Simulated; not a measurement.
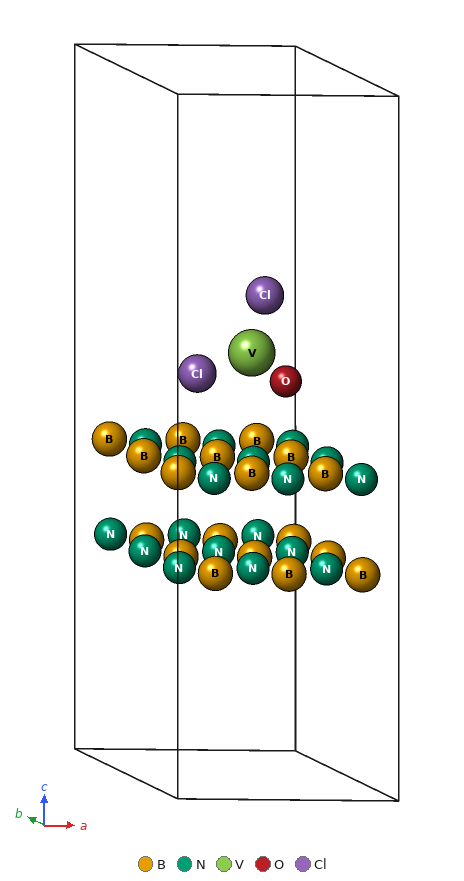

We look at a spheres-only model of the crystal from the side at a slight tilt. The simulation cell is drawn as a box.

VB18N18Cl3O, a = 7.52 Å, b = 7.52 Å, c = 24.80 Å, α = 90.00°, β = 90.00°, γ = 120.00°.

Level of theory: DFT PBE+D3(BJ), scalar-relativistic, plane waves, PAW. Settings were an energy cutoff of 420 eV, k-points on a 3×3×1 grid, Gaussian smearing of 0.05 eV, no spin polarisation.

What does the calculation say: metal or gapped?

A semiconductor at this level, with a gap of 0.65 eV on the k-mesh (the true edges may lie between mesh points, so the gap can be somewhat smaller).

The structure comes from a structure based on an entry of the Crystallography Open Database, from which, or from its relaxed cell, a slab was cut and an adsorbate added. The atoms were relaxed in a fixed cell with the program, DFT PBE+D3(BJ), scalar-relativistic, plane waves, PAW, but for 18 held in place.

Timing: the PBE+D3(BJ) relaxation behind this (41 atoms in its input) took 3 min of wall time on 4 threads of AMD EPYC 9R45 (Zen 5), with a peak memory of 3.5 GiB. The host was shared, so the time is rough. The program was a development build.
